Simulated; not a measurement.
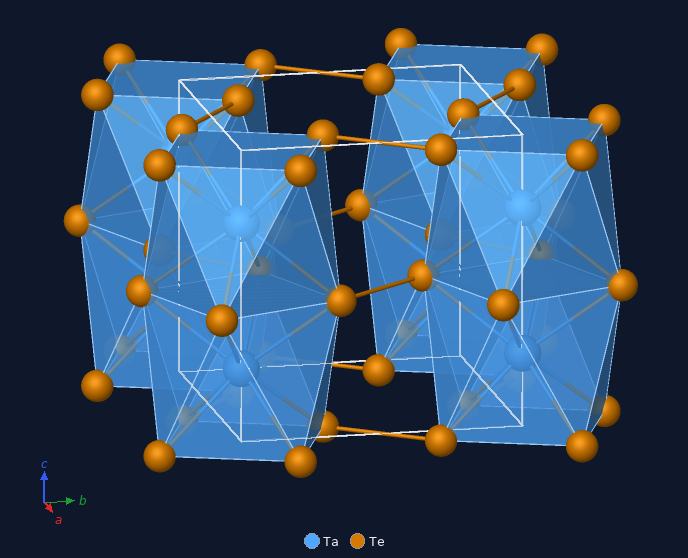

We look at a polyhedral model of the crystal slightly off an axis. The frame is the conventional unit cell; atoms at its boundary are shown with their periodic copies. Some neighbours outside the box are added.

TaTe4, space group P4/mcc (No. 124), a = 6.642 Å, b = 6.642 Å, c = 6.923 Å, α = 90.00°, β = 90.00°, γ = 90.00°. The structure comes from a structure as deposited in the Crystallography Open Database. Earlier steps of the study may have refined or changed the cell and positions. The program was used for an electronic-structure calculation on it.

This one geometry was computed with an electronic-structure code (DFT, plane waves, PAW) at three levels of theory: PBE, r2SCAN and LDA.

> Which level gives the highest pressure at this volume, and what does that say about its equilibrium volume?

Highest: PBE (0.0 GPa), which points to the largest equilibrium volume. Lowest, with the smallest volume: LDA (-4.4 GPa). Levels within 0.5 GPa of each other can't be told apart.

> How does the band gap change with the level of theory?

All levels give a metal.

> Collect the results in a table.

| level | cutoff (eV) | k-mesh of the run's cell | gap (eV) | pressure (GPa) |
| --- | --- | --- | --- | --- |
| PBE | 420 | 6×6×6 | metal | 0.0 |
| r2SCAN | 500 | 6×6×6 | metal | -0.7 |
| LDA | 420 | 6×6×6 | metal | -4.4 |

Gaps are taken on the k-mesh, the band path or extra points of each run.

Wall times with 10 atoms in the input: LDA single point, 2.8 min; PBE single point, 3.1 min; r2SCAN single point, 5.2 min. They ran on 2 threads of Arm Neoverse V2. Launch command: `dft run input.yaml --threads 2 --pin off --max-ram 5120MiB --backend cpu --events-out ev --progress --plain --runs-dir out`. Each time covers all that its run computed. The hosts were shared, so the times are rough. The program was a development build.
